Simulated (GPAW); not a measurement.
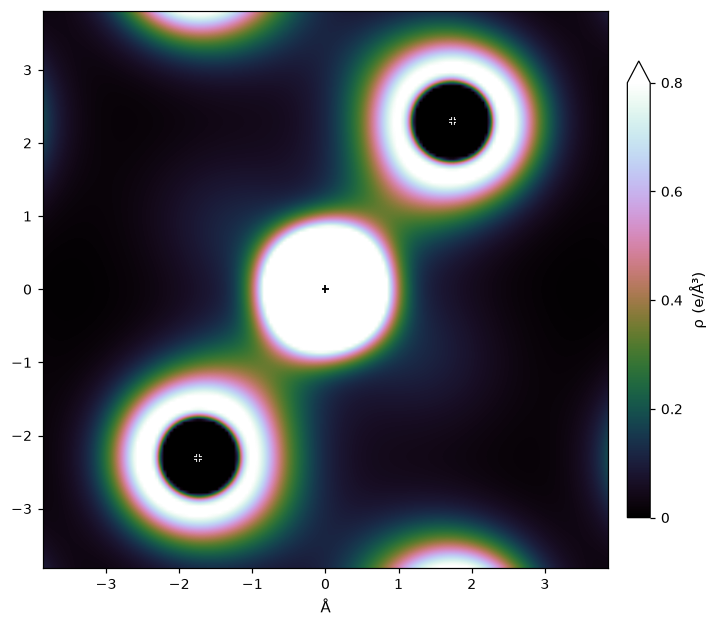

The valence electron density on a plane through atoms (crosses mark nuclei in the plane).

Method: Kohn-Sham DFT of a periodic cell, PBE, GPAW PAW data sets (gpaw-data 1.2.1) in GPAW 26.7.0.

Candidates:
A. HfTe₂, a = 3.99 Å, b = 3.99 Å, c = 7.03 Å, α = 90.00°, β = 90.00°, γ = 120.00°. Space group P-3m1; a cell that goes back to a database of computed crystals (as listed there, or changed since), not necessarily the ambient phase.
B. BN, a = 2.26 Å, b = 2.36 Å, c = 2.57 Å, α = 97.12°, β = 107.85°, γ = 112.75°. Space group P1; a cell that goes back to a database of computed crystals (as listed there, or changed since), not necessarily the ambient phase; not relaxed (largest force 1.5 eV/Å); computed pressure about 28 GPa in this cell.
C. CdO, a = 4.70 Å, b = 4.70 Å, c = 4.70 Å, α = 90.00°, β = 90.00°, γ = 90.00°. Space group Fm-3m; computed pressure about 6 GPa in this cell.

Q: Which candidate gave the map?

A: Candidate A: HfTe₂ on the (110) plane of the conventional cell, which holds Hf and Te. Hf–Te (2.89 Å): ρ is about 0.36 e/Å³ halfway.

Time and hardware: 3 timed runs behind this (PBE single point; inputs of 2 to 3 atoms) needed 27 to 64 s of wall time each, on one thread of various AMD EPYC, Arm Neoverse and Intel Xeon processors. The hosts were shared, so the times are rough.
